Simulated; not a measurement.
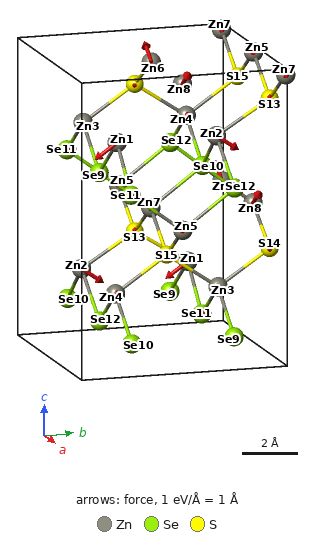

Starting geometry of a defect cell of composition Zn$_{8}$Se$_{4}$S$_{3}$ (cell charge +1) with the computed forces as red arrows. A ball-and-stick model of the conventional cell (2 times the calculation's cell) (origin shifted), seen slightly off an axis. Lengths and directions refer to the drawn axes.

Case: S vacancy (site b), charge +1, atoms relaxed at the host's cell.

Theory: DFT PBE, scalar-relativistic, plane waves, PAW. Set-up: plane-wave cutoff 420 eV; k-point mesh 4 × 4 × 4; occupations gaussian; smearing width 0.01 eV; collinear spin; atoms relaxed in a fixed cell; force threshold 0.025 eV/Å; at most 45 steps.

### Is this structure relaxed? If not, where do the atoms go?

It isn't relaxed: the largest force vector, on Zn atoms, is 1.07 eV/Å. The atoms end up moving mostly along the starting forces (cosine between the two patterns 1.00). After 3 geometry steps the energy has fallen by 0.761 eV per cell of the calculation. The largest force component goes from 0.88 to 0.015 eV/Å. The largest moves, 0.32 Å, are those of Zn1, Zn2, Zn6 and Zn8. Zn2 goes along [0 2 −1]. Largest moves by element: Zn 0.32 Å, Se 0.05 Å, S 0.02 Å. The cell doesn't change. Near-neighbour distances that change, for instance: Zn1–Se11 2.504 → 2.424 Å, Zn1–S13 2.403 → 2.322 Å, Zn3–S15 2.382 → 2.337 Å, Zn3–S14 2.377 → 2.371 Å. Among the angles between lasting bonds that change: Zn2–Se10–Zn8 115.6° → 99.6°, Zn6–S14–Zn8 116.4° → 100.6°, Se11–Zn6–Se12 103.3° → 111.2°. The program noted that the starting moments weren't kept.

Limits of the set-up: the periodic images lie only 7.9 Å apart, so the values are limited by the cell's size; the cell is charged, on a uniform background, and energies carry no finite-size correction.

Time and hardware: the PBE relaxation behind this (15 atoms in its input) needed 74 s of wall time on 4 threads of Intel Xeon Platinum 8488C (Sapphire Rapids), with a peak memory of 1.6 GiB. The command was `dft run input.yaml --threads 4 --pin off --max-ram 8192MiB --backend cpu --events-out ev --progress --plain --runs-dir out`. The machine was shared with other jobs. The program was a development build.
